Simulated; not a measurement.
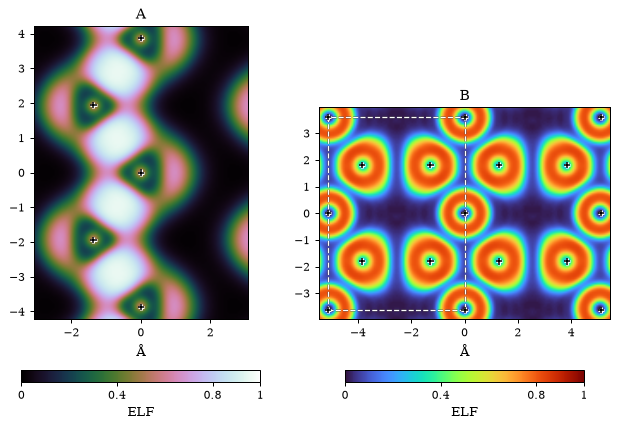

The ELF of 2 systems, each on a plane through atoms (crosses mark nuclei in the plane).

The calculation used an electronic-structure code, DFT PBE, scalar-relativistic, plane waves, PAW.

System 1: Si, the (011) plane of the conventional cell. Space group Fd-3m.

```cif
data_structure
_symmetry_space_group_name_H-M 'P 1'
_symmetry_Int_Tables_number 1
_cell_length_a 5.4698
_cell_length_b 5.4698
_cell_length_c 5.4698
_cell_angle_alpha 90.000
_cell_angle_beta 90.000
_cell_angle_gamma 90.000
_cell_volume 163.65
loop_
_atom_site_label
_atom_site_type_symbol
_atom_site_fract_x
_atom_site_fract_y
_atom_site_fract_z
_atom_site_occupancy
Si1 Si 0.00000 0.00000 0.00000 1
Si2 Si 0.50000 0.50000 0.00000 1
Si3 Si 0.50000 0.00000 0.50000 1
Si4 Si 0.00000 0.50000 0.50000 1
Si5 Si 0.25000 0.25000 0.25000 1
Si6 Si 0.75000 0.75000 0.25000 1
Si7 Si 0.75000 0.25000 0.75000 1
Si8 Si 0.25000 0.75000 0.75000 1
```

System 2: ZrO$_{2}$, the (010) plane of the conventional cell. Space group Amm2; changed on purpose from its base cell (atom 1 (Zr) moved +0.140 A towards its neighbour atom 2 (Zr) at 3.617 A); not relaxed (largest force 2.0 eV/Å).

```
CELL_PARAMETERS angstrom
0.00000 0.00000 -5.11580
5.11580 5.11580 0.00000
5.11580 -5.11580 0.00000
ATOMIC_POSITIONS crystal
Zr 0.00000 0.50000 0.48065
Zr 0.00000 0.00000 0.98065
Zr 0.00000 0.50000 0.00000
Zr 0.00000 0.00000 0.50000
Zr 0.50000 0.25000 0.25000
Zr 0.50000 0.75000 0.75000
Zr 0.50000 0.75000 0.25000
Zr 0.50000 0.25000 0.75000
O 0.25000 0.00000 0.25000
O 0.25000 0.50000 0.75000
O 0.25000 0.50000 0.25000
O 0.25000 0.00000 0.75000
O 0.75000 0.75000 0.00000
O 0.75000 0.25000 0.50000
O 0.75000 0.25000 0.00000
O 0.75000 0.75000 0.50000
O 0.75000 0.50000 0.25000
O 0.75000 0.00000 0.75000
O 0.75000 0.00000 0.25000
O 0.75000 0.50000 0.75000
O 0.25000 0.25000 0.00000
O 0.25000 0.75000 0.50000
O 0.25000 0.75000 0.00000
O 0.25000 0.25000 0.50000
```

**Which map belongs to which system?**

Panel A is system 1, Si: the plane holds Si. Si–Si (2.37 Å): the ELF peaks at about 0.95 between the atoms, as expected for a covalent bond. Panel B is system 2, ZrO$_{2}$: the plane holds Zr and O. Zr–O (2.22 Å): the ELF peaks at about 0.85 in the valence shell of O, 0.6 Å from its nucleus, and drops to about 0.20 between the two atoms: no shared electron pair shows on this line.

Cost: of two timed runs behind this (PBE single point; inputs of 2 to 12 atoms), the shorter took 8.2 s of wall time and the longer 37 s, on 1 to 4 threads of AMD EPYC 7R43 (Zen 3) or Intel Xeon at 2.5 GHz (Skylake/Cascade Lake). Launch command of the longer: `dft run input.yaml --threads 1 --pin off --max-ram 2560MiB --backend cpu --events-out ev --progress --plain --runs-dir out`. The hosts were shared with other jobs. The program was a development build.
